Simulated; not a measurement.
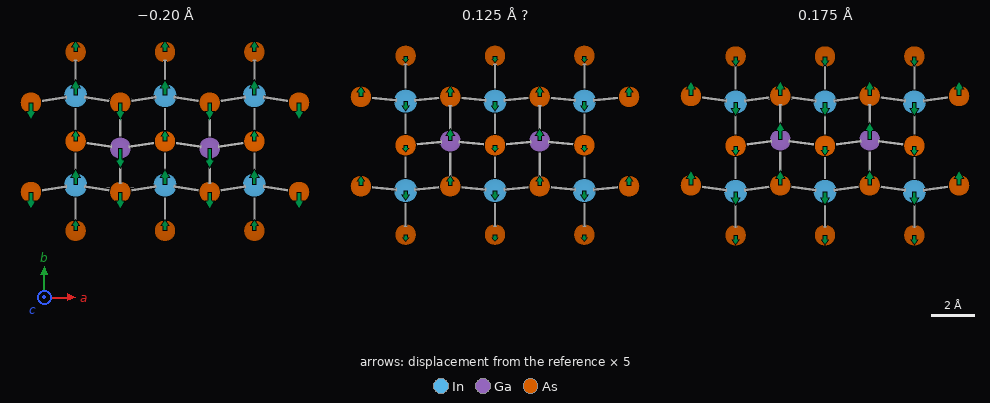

Energy scan for solid InGaAs2 (P-4m2), in which a normal mode at the zone centre (one arbitrary combination within a set of 2 degenerate modes) is frozen in with the cell fixed, the amplitude being the largest displacement of an atom. The picture is a ball-and-stick view of the cell of the calculation, repeated 2 × 1 × 2 with one cell outlined, seen along the c axis. Green arrows: displacements from the reference.

Theory: DFT PBEsol, scalar-relativistic, plane waves, PAW. Set-up: plane-wave cutoff 420 eV; k-point mesh 12 × 12 × 8; occupations gaussian; smearing width 0.15 eV; no spin polarisation. Energies (free energies at the smearing named) are counted from the cell as listed in its source, which wasn't relaxed.

```json
{"largest displacement (Å)": "−0.200", "E − E(ref) (meV/cell)": "67.2"}
{"largest displacement (Å)": "−0.100", "E − E(ref) (meV/cell)": "16.2"}
{"largest displacement (Å)": "0.000", "E − E(ref) (meV/cell)": "0.0"}
{"largest displacement (Å)": "0.025", "E − E(ref) (meV/cell)": "1.0"}
{"largest displacement (Å)": "0.050", "E − E(ref) (meV/cell)": "4.0"}
{"largest displacement (Å)": "0.075", "E − E(ref) (meV/cell)": "9.1"}
{"largest displacement (Å)": "0.125", "E − E(ref) (meV/cell)": "?"}
{"largest displacement (Å)": "0.150", "E − E(ref) (meV/cell)": "37.0"}
{"largest displacement (Å)": "0.175", "E − E(ref) (meV/cell)": "50.9"}
```

### Estimate the missing energy from the other rows, and compare with the calculation.

A straight line between the two neighbours gives 27.7 meV/cell. A cubic through the four nearest rows (0.050, 0.075, 0.150, 0.175) gives, with Lagrange weights, (−0.2000)(4.0) + (0.5000)(9.1) + (1.0000)(37.0) + (−0.3000)(50.9) = 25.5 meV/cell. The calculation gives 25.5 meV/cell, so the cubic is right to the digits shown and the straight line 2.2 meV/cell too high, as the curve bends upwards here.

The whole profile:

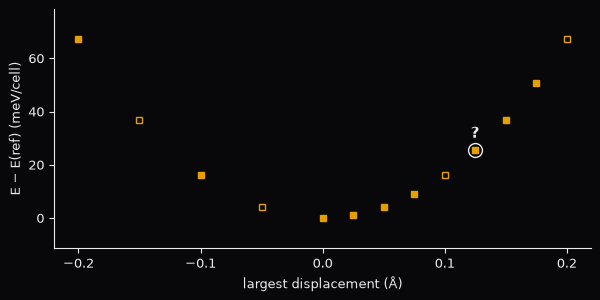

Wall-clock times, where recorded: PBEsol single point (9 runs, 4 atoms), 14 to 39 s each; PBEsol phonon run, 3.6 min. They ran on 2 threads of Intel Xeon Platinum 8488C (Sapphire Rapids). Launch command: `dft run input.yaml --threads 2 --pin off --max-ram 5120MiB --backend cpu --events-out ev --progress --plain --runs-dir out`. This isn't a like-for-like benchmark. The hosts were shared, so the times are rough. The program was a development build.
